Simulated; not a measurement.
**Mg₁₅CuO₁₆ (cell charge −1, with a compensating background) (cell with a defect): density, localisation and related maps**

```
CELL_PARAMETERS angstrom
-4.25359 -4.25359 4.25359
4.25359 4.25359 4.25359
-4.25359 4.25359 -4.25359
ATOMIC_POSITIONS crystal
Cu 0.75000 0.50000 0.75000
Mg 0.99805 0.50000 0.50195
Mg 0.75000 0.74805 0.50195
Mg 0.25000 0.50000 0.25000
Mg 0.99805 0.74805 0.24610
Mg 0.75000 0.00000 0.25000
Mg 0.50195 0.50000 0.99805
Mg 0.24610 0.74805 0.99805
Mg 0.99805 0.99610 0.99805
Mg 0.75000 0.25195 0.99805
Mg 0.50195 0.74805 0.75000
Mg 0.25000 0.00000 0.75000
Mg 0.99805 0.25195 0.75000
Mg 0.50195 0.00390 0.50195
Mg 0.25390 0.25195 0.50195
Mg 0.50195 0.25195 0.25390
O 0.01293 0.50000 0.01293
O 0.25000 0.50000 0.75000
O 0.01293 0.76293 0.75000
O 0.48707 0.50000 0.48707
O 0.25000 0.75000 0.50000
O 0.00000 0.00000 0.50000
O 0.75000 0.50000 0.25000
O 0.50000 0.75000 0.25000
O 0.25000 0.00000 0.25000
O 0.00000 0.25000 0.25000
O 0.75000 0.76293 0.01293
O 0.50000 0.00000 0.00000
O 0.25000 0.25000 0.00000
O 0.75000 0.00000 0.75000
O 0.48707 0.23707 0.75000
O 0.75000 0.23707 0.48707
```

Computed without spin polarisation.

Computed with DFT PBE, scalar-relativistic, plane waves, PAW.

The density is the valence pseudo-density of a PAW calculation; it isn't the true density close to the nuclei.

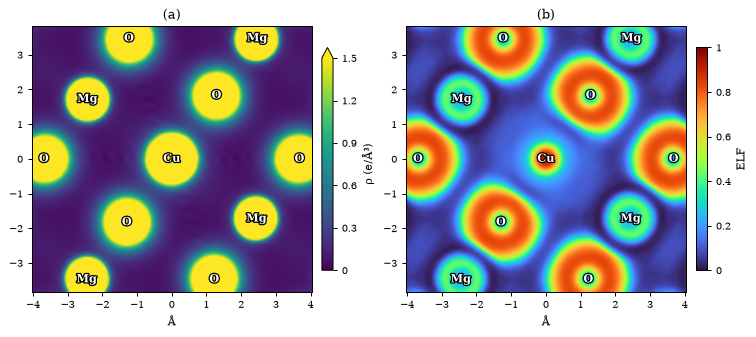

Figure 1. (a) valence charge density (pseudo); (b) electron localisation function on the (100) plane of the calculation cell.

Read the bonding off the picture.

Answer. Atoms in the plane: Cu, Mg and O.
Mg–O (2.02 Å): ρ at the midpoint is about 0.41 e/Å³; the ELF peaks at about 0.85 in the valence shell of O, 0.6 Å from its nucleus, and is about 0.30 at the midpoint (an ionic contact with no shared pair).
Cu–O (2.24 Å): ρ at the midpoint is about 0.35 e/Å³; the ELF peaks at about 0.80 in the valence shell of O, 0.6 Å from its nucleus, and drops to about 0.10 between the two atoms (no localised pair shows between them).
Mg–O (2.13 Å): ρ is about 0.32 e/Å³ halfway; the ELF peaks at about 0.85 in the valence shell of O, 0.6 Å from its nucleus, and is about 0.35 at the midpoint (an ionic contact with no shared pair).
Between the atoms the lowest density in this plane is 0.04 e/Å³.
The features right at Cu lie inside the PAW spheres, where the map follows smoothed inner orbitals and isn't to be read closely.

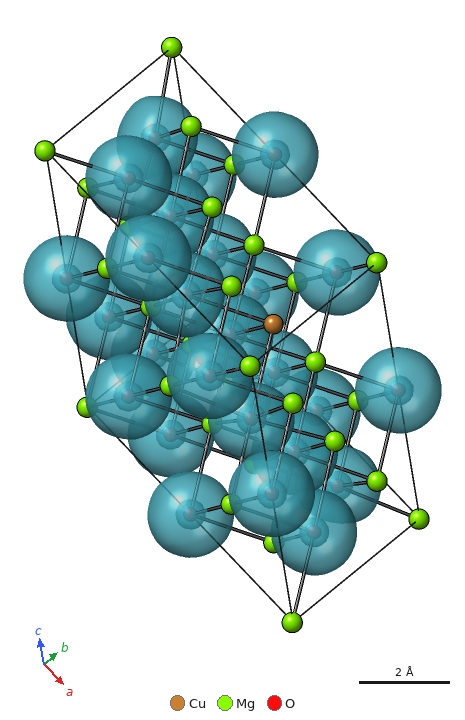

Figure 2. Isosurface of the electron localisation function at 0.65 (cyan), seen slightly off an axis. Core shells and regions of very low density are left out. Sticks mark near contacts.

Identify the bonds, lone pairs and shells in this picture.

Answer. At this value the surface marks out 16 regions wrapped around O (the valence shell of each), counted in one cell of 32 atoms. Regions shared between cells count once.

Metal or insulator at this level of theory?

Answer. It is gapped, with a Kohn–Sham gap of 2.4 eV at the computed k-points, an upper bound to the gap of this method.

The PBE relaxation behind this (32 atoms in its input) needed 8 s (wall time) on 8 threads of Arm Neoverse V1, with a peak memory of 0.82 GiB. The command was `dft run input.yaml --threads 8 --pin off --max-ram 16384MiB --backend cpu --events-out ev --progress --plain --runs-dir out`. The host was shared, and the program was a development build.
